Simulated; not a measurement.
System: Ru on a slab of content ZrO₂.

Starting cell:
```xyz
15
Lattice="3.6015 0.0000 0.0000 0.0000 5.2281 0.0000 0.0000 0.0000 24.2029" Properties=species:S:1:pos:R:3 pbc="T T T"
Zr    0.0000    0.0000    8.5001
O     1.8008    4.1993    8.5001
O     1.8008    1.5853    8.5001
Zr    1.8008    2.6141   10.3008
O     0.0000    3.6428   10.3008
O     0.0000    1.0288   10.3008
Zr    0.0000   -0.0606   12.0054
O     1.8008    4.2174   12.0017
O     1.8008    1.5822   12.1535
Zr    1.8008    2.1670   14.2134
O     0.0000    3.3767   13.9539
O     0.0000    0.8015   13.9339
Zr    0.0000   -0.5010   15.4775
O     1.8008    3.5821   15.8098
O     1.8008    0.8195   15.7503
```

How it was computed, with an electronic-structure code: adsorption at several starting sites on a slab cut from the named crystal, one adsorbate a surface cell, the lower planes held, the adsorption energy counts from the clean slab and the free, spin-polarised adsorbate, negative where bound, plane waves with PAW datasets, Γ-centred k mesh. Level: r2SCAN, collinear spin.

- crystal formula: ZrO2
- crystal space group number: 137
- Miller index h: 1
- Miller index k: 0
- Miller index l: 0
- top plane: ZrO2
- bottom plane: ZrO2
- planes: 5
- surface cell: (1, 1)
- slab thickness as cut: 7.2 Å
- vacuum: 17 Å
- surface area: 18.83 Å²
- wave cutoff: 500 eV
- k mesh: 7×5×1
- occupations: Gaussian
- smearing width: 0.05 eV
- boundary: dipole corrected
- adsorbate: Ru

Sites are named by a rule of distances and placed in fractions of the cell vectors a and b; the slab's top layers relax too; key: 1 = top site at (0.50, 0.69); 2 = hollow site at (0.00, 0.42).

Predict the adsorption energy of each starting site.

The adsorbate slid sideways from no. 1 (by 1.6 Å). Among these starts the lowest is no. 2, at −2.128 eV; no. 1 is 0.103 eV higher.

| starting site | adsorption energy (eV) | height over highest slab atom (Å) | lateral move (Å) | dipole change (e Å) |
| --- | --- | --- | --- | --- |
| no. 1 | −2.025 | 1.872 | 1.63 | −0.033 |
| no. 2 | −2.128 | 0.852 | 0.12 | −0.048 |

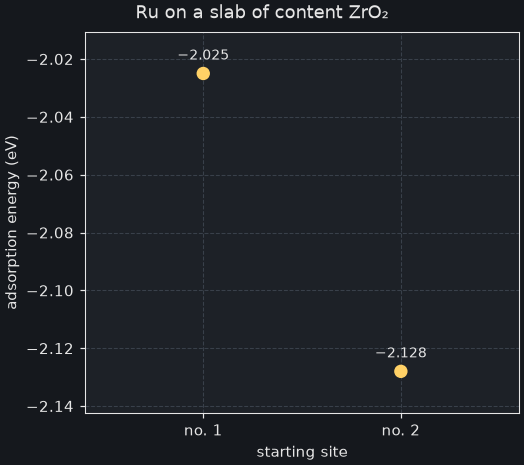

Limits of the calculation: a crossing between the sampled k points may be missed; odd k mesh can miss points on the zone edge; state may not be the lowest; xc potential rough in thin density.

Time and hardware: 3 timed runs behind this (r2SCAN relaxation; inputs of 15 to 16 atoms) took 3.1 to 17 min of wall time each, on 4 threads of Intel Xeon Platinum 8488C (Sapphire Rapids). Launch command: `dft run input.yaml --threads 4 --pin off --max-ram 10240MiB --backend cpu --events-out ev --progress --plain --runs-dir out`. The hosts were shared with other jobs. The program was a development build.
